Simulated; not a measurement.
## C8N: geometry relaxation (part 4 of 4)

C8N (slab, 9 atoms in the cell); DFT PBEsol, scalar-relativistic, plane waves, PAW, spin-polarised; cutoff 420 eV, 12×12×1 k-mesh, Gaussian smearing of 0.05 eV, collinear spins. The structure derives from an entry of the Crystallography Open Database. The input holds or restrains some coordinates. It belongs to a series of runs on one base structure; here: N over the place (0/4, 0/4) of the surface cell, its height relaxed.

Geometry of the input (Å; fractional positions):
```
2.4988  0.0000  0.0000
-1.2494  2.1640  0.0000
0.0000  0.0000  25.7639
C  0.3333  0.6667  0.3299
C  0.6667  0.3333  0.3502
C  0.6667  0.3333  0.4107
C  0.3333  0.6667  0.4310
C  0.3333  0.6667  0.5398
C  0.6667  0.3333  0.5404
C  0.6667  0.3333  0.6885
C  0.3333  0.6667  0.6885
N  0.3333  0.6667  0.7460
```

**Output, continued**
```
--- Per-component energies (eV) ---
  E_band       = -280.653782
  E_kinetic    = 842.066600
  E_local      = -24275.023209  (includes V_loc(G=0)·N_el)
  E_nonlocal   = 263.934746
  E_hartree    = 11752.383432
  E_xc         = -437.528225
  E_vxc        = -545.722523  (∫ρ·V_xc dr)
  E_paw        = -882.606869  (= ΣΔE_a)
  E_vpaw       = -70.392029  (= ΣTr[D̂ρ^β])
  E_aug_tail   = 0.000128  (compensation charges beyond the density's cutoff)
  E_efield     = 0.000807  (sawtooth field / dipole correction)
  E_vefield    = -0.287901  (∫n·V_field dr)
  E_ewald      = 10393.852235
  E_core_change = 0.196903  (= ΣΔE_core)
  E_smearing   = -0.001749  (= −TS)
  E_closure    = 0.000000  (closes the sum)
  Σ components = -2342.725200   (vs F -2342.725200, Δ=0.00e0)
--- Forces (eV/Å), atoms counted from 1 ---
  atom   1  C      0.00000000     0.00000000     4.00640527
  atom   2  C     -0.00000000    -0.00000000    -5.60551315
  atom   3  C      0.00000000    -0.00000000     5.49425787
  atom   4  C     -0.00000000     0.00000000    -3.97255635
  atom   5  C     -0.00000000     0.00000000     0.06881672
  atom   6  C      0.00000000    -0.00000000     0.02871735
  atom   7  C     -0.00000000    -0.00000000    -2.11318056
  atom   8  C      0.00000000     0.00000000     2.08741932
  atom   9  N      0.00000000     0.00000000     0.00562622
  max |Σ_I F_I| component: 7.31e-6 eV/Å
--- Band table (eV; the first three rows and the last of 38) ---
  k-point 0 ↑: bands = ["-21.1769", "-19.1508", "-18.0119", "-15.9076", "-13.9170", "-8.8767", "-6.4720", "-6.0860", "-3.7755", "-3.7755", "-1.8406", "-1.8406", "-1.5259", "-0.6621", "-0.6621", "1.0571", "1.0571", "1.6689", "2.8333", "2.9816", "2.9816", "6.3656", "6.7472", "7.6339", "7.7695", "7.7695", "7.9858", "7.9858", "8.1210"]
  k-point 1 ↑: bands = ["-21.0174", "-18.9788", "-17.8514", "-15.7444", "-13.7812", "-8.7204", "-6.3086", "-5.9221", "-4.4793", "-4.1014", "-2.4844", "-2.1682", "-1.5416", "-1.3745", "-1.0067", "0.3486", "0.7288", "1.5738", "2.7601", "2.9271", "2.9305", "6.5481", "6.9432", "7.7504", "7.8537", "7.9802", "8.3512", "8.3902", "8.4781"]
  k-point 2 ↑: bands = ["-20.5428", "-18.4649", "-17.3715", "-15.2566", "-13.3919", "-8.2683", "-6.2258", "-5.7990", "-5.4048", "-4.8653", "-4.0993", "-3.4898", "-2.9365", "-1.8007", "-1.5985", "-0.7697", "-0.0332", "0.7938", "2.6682", "2.7457", "2.8811", "6.8955", "7.4428", "7.7204", "7.9354", "8.4268", "8.9254", "9.1520", "9.6278"]
  k-point 18 ↓: bands = ["-15.8686", "-13.1594", "-12.4632", "-11.4870", "-11.2388", "-11.1909", "-11.0849", "-9.2077", "-9.1269", "-9.0994", "-9.0428", "-8.5961", "-6.3739", "-4.2033", "-3.2097", "-2.2762", "-1.4058", "-0.2137", "0.8798", "1.2491", "2.7667", "2.9982", "7.1407", "7.2597", "10.3612", "10.5866", "11.7923", "12.8711", "13.9429"]
--- Relaxed structure (5 steps of the walk, 5 accepted, 0 SCFs on fresh bases) ---
  F+E_penalty+E_count = -2342.72519964 eV   max|allowed force component| = 5.626e-3 eV/Å
  atoms:
    - { symbol: C, position: [0.3333333333333334, 0.6666666666666667, 0.32991940150000004] }
    - { symbol: C, position: [0.6666666666666667, 0.33333333333333337, 0.3502041956000001] }
    - { symbol: C, position: [0.6666666666666667, 0.33333333333333337, 0.4106688376000001] }
    - { symbol: C, position: [0.3333333333333334, 0.6666666666666667, 0.43095363180000007] }
    - { symbol: C, position: [0.3333333333333334, 0.6666666666666667, 0.5397810204000002] }
    - { symbol: C, position: [0.6666666666666667, 0.33333333333333337, 0.5403661502000001] }
    - { symbol: C, position: [0.6666666666666667, 0.33333333333333337, 0.6885463836000001] }
    - { symbol: C, position: [0.3333333333333334, 0.6666666666666667, 0.6885498352000002] }
    - { symbol: N, position: [0.3333333333333334, 0.6666666666666667, 0.7486115549453437] }
--- Löwdin populations: 9 sites ---
  site symbol       q [e]    m [muB]
     0      C      3.9459    -0.6583
     1      C      4.0004     0.1036
     2      C      4.0006    -0.1041
     3      C      3.9777     0.6113
     4      C      3.9662    -0.0301
     5      C      3.9715     0.0712
     6      C      3.8519    -0.0039
     7      C      3.8670     0.0006
     8      N      5.1374    -0.0028
  spilling = 0.007602 (of n_electrons = 37.000000)
```

**File populations.tsv**
```
# site	symbol	l	j	q_up	q_dn
# orbitals = lowdin
# n_electrons = 37.000000
# spilling = 0.007602
0	C	0_2S	-	0.484422	0.581303
0	C	1_2P	-	1.159382	1.720821
1	C	0_2S	-	0.489632	0.469665
1	C	1_2P	-	1.562364	1.478753
2	C	0_2S	-	0.469373	0.490095
2	C	1_2P	-	1.478894	1.562261
3	C	0_2S	-	0.579400	0.488787
3	C	1_2P	-	1.715131	1.194401
4	C	0_2S	-	0.459202	0.461252
4	C	1_2P	-	1.508829	1.536928
5	C	0_2S	-	0.460857	0.457476
5	C	1_2P	-	1.560477	1.492672
6	C	0_2S	-	0.451278	0.451735
6	C	1_2P	-	1.472723	1.476211
7	C	0_2S	-	0.441557	0.441449
7	C	1_2P	-	1.492260	1.491759
8	N	0_2S	-	0.933617	0.934183
8	N	1_2P	-	1.633690	1.635903
```

**Trajectory as extended XYZ (Å, eV, eV/Å), 5 frames, from step=1 to step=5**
```
9
Lattice="2.4988 0.0000 0.0000 -1.2494 2.1640 0.0000 0.0000 0.0000 25.7639" Properties=species:S:1:pos:R:3:forces:R:3 step=1 energy=-2342.68126
C     0.0000    1.4427    8.5000    0.0000   0.0000   4.0075
C     1.2494    0.7213    9.0226    0.0000   0.0000  -5.6070
C     1.2494    0.7213   10.5804    0.0000   0.0000   5.4952
C     0.0000    1.4427   11.1030    0.0000   0.0000  -3.9735
C     0.0000    1.4427   13.9068    0.0000   0.0000   0.0709
C     1.2494    0.7213   13.9219    0.0000   0.0000   0.0283
C     1.2494    0.7213   17.7396    0.0000   0.0000  -2.6046
C     0.0000    1.4427   17.7397    0.0000   0.0000   1.1867
N     0.0000    1.4427   19.2197    0.0000   0.0000   1.3979
9
Lattice="2.4988 0.0000 0.0000 -1.2494 2.1640 0.0000 0.0000 0.0000 25.7639" Properties=species:S:1:pos:R:3:forces:R:3 step=2 energy=-2342.70718
C     0.0000    1.4427    8.5000    0.0000   0.0000   4.0080
C     1.2494    0.7213    9.0226    0.0000   0.0000  -5.6037
C     1.2494    0.7213   10.5804    0.0000   0.0000   5.4919
C     0.0000    1.4427   11.1030    0.0000   0.0000  -3.9739
C     0.0000    1.4427   13.9068    0.0000   0.0000   0.0707
C     1.2494    0.7213   13.9219    0.0000   0.0000   0.0284
C     1.2494    0.7213   17.7396    0.0000   0.0000  -2.4164
C     0.0000    1.4427   17.7397    0.0000   0.0000   1.5450
N     0.0000    1.4427   19.2429    0.0000   0.0000   0.8508
9
Lattice="2.4988 0.0000 0.0000 -1.2494 2.1640 0.0000 0.0000 0.0000 25.7639" Properties=species:S:1:pos:R:3:forces:R:3 step=3 energy=-2342.72477
C     0.0000    1.4427    8.5000    0.0000   0.0000   4.0069
C     1.2494    0.7213    9.0226    0.0000   0.0000  -5.6060
C     1.2494    0.7213   10.5804    0.0000   0.0000   5.4945
C     0.0000    1.4427   11.1030    0.0000   0.0000  -3.9725
C     0.0000    1.4427   13.9068    0.0000   0.0000   0.0690
C     1.2494    0.7213   13.9219    0.0000   0.0000   0.0286
C     1.2494    0.7213   17.7396    0.0000   0.0000  -2.1543
C     0.0000    1.4427   17.7397    0.0000   0.0000   2.0146
N     0.0000    1.4427   19.2803    0.0000   0.0000   0.1193
9
Lattice="2.4988 0.0000 0.0000 -1.2494 2.1640 0.0000 0.0000 0.0000 25.7639" Properties=species:S:1:pos:R:3:forces:R:3 step=4 energy=-2342.72520
C     0.0000    1.4427    8.5000    0.0000   0.0000   4.0065
C     1.2494    0.7213    9.0226    0.0000   0.0000  -5.6055
C     1.2494    0.7213   10.5804    0.0000   0.0000   5.4943
C     0.0000    1.4427   11.1030    0.0000   0.0000  -3.9725
C     0.0000    1.4427   13.9068    0.0000   0.0000   0.0688
C     1.2494    0.7213   13.9219    0.0000   0.0000   0.0287
C     1.2494    0.7213   17.7396    0.0000   0.0000  -2.1132
C     0.0000    1.4427   17.7397    0.0000   0.0000   2.0875
N     0.0000    1.4427   19.2871    0.0000   0.0000   0.0055
9
Lattice="2.4988 0.0000 0.0000 -1.2494 2.1640 0.0000 0.0000 0.0000 25.7639" Properties=species:S:1:pos:R:3:forces:R:3 step=5 energy=-2342.72520
C     0.0000    1.4427    8.5000    0.0000   0.0000   4.0064
C     1.2494    0.7213    9.0226    0.0000   0.0000  -5.6055
C     1.2494    0.7213   10.5804    0.0000   0.0000   5.4943
C     0.0000    1.4427   11.1030    0.0000   0.0000  -3.9726
C     0.0000    1.4427   13.9068    0.0000   0.0000   0.0688
C     1.2494    0.7213   13.9219    0.0000   0.0000   0.0287
C     1.2494    0.7213   17.7396    0.0000   0.0000  -2.1132
C     0.0000    1.4427   17.7397    0.0000   0.0000   2.0874
N     0.0000    1.4427   19.2871    0.0000   0.0000   0.0056
```

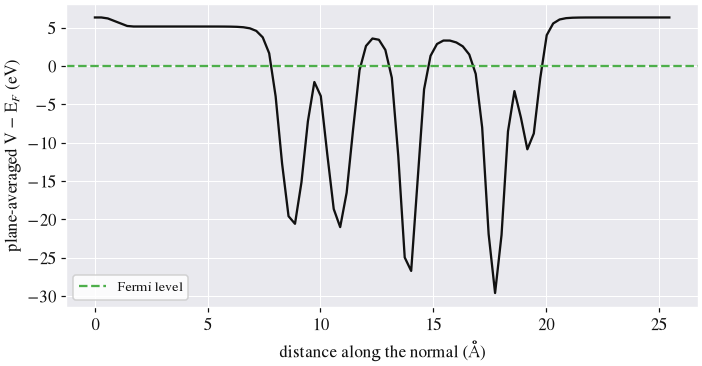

Plane average of the electrostatic potential energy of an electron across the cell, from the Fermi level. The vacuum level lies 6.34 eV above the Fermi level on the upper side and 5.16 eV on the lower.

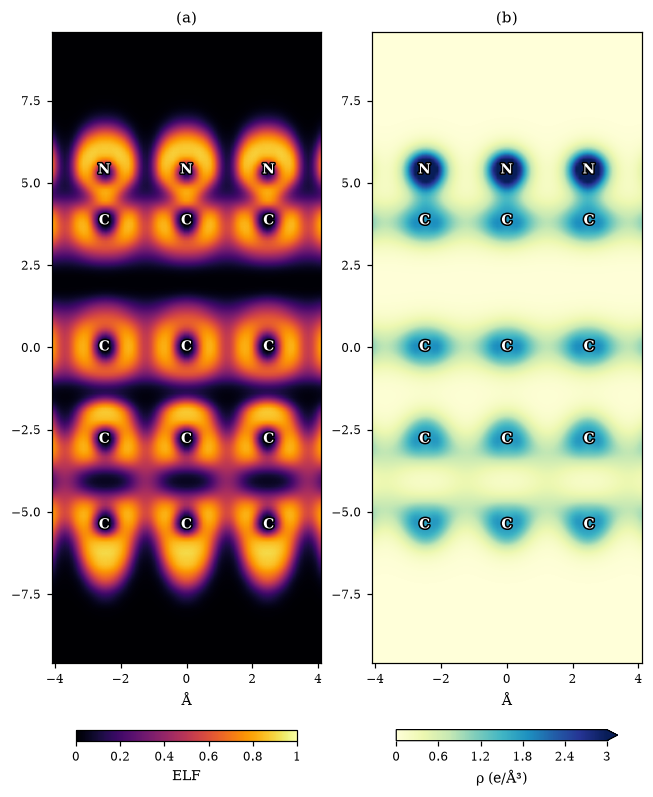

(a) electron localisation function; (b) valence charge density (pseudo) on the (010) plane of the calculation cell, a cut from vacuum to vacuum. The section cuts through C and N sites. C–N (1.55 Å): ρ is about 1.5 e/Å³ halfway; the ELF peaks at about 0.80 between the atoms, which marks localised, shared-pair bonding. The density dies away to nearly zero in the vacuum. The fields are those of the smooth PAW valence density.

Timing: the PBEsol relaxation behind this (9 atoms in its input) took 29 s of wall time on 2 threads of AMD EPYC 9R45 (Zen 5), with a peak memory of 0.49 GiB. The command was `dft run input.yaml --threads 2 --pin off --max-ram 5120MiB --backend cpu --events-out ev --progress --plain --runs-dir out`. The host was shared, and the program was a development build.
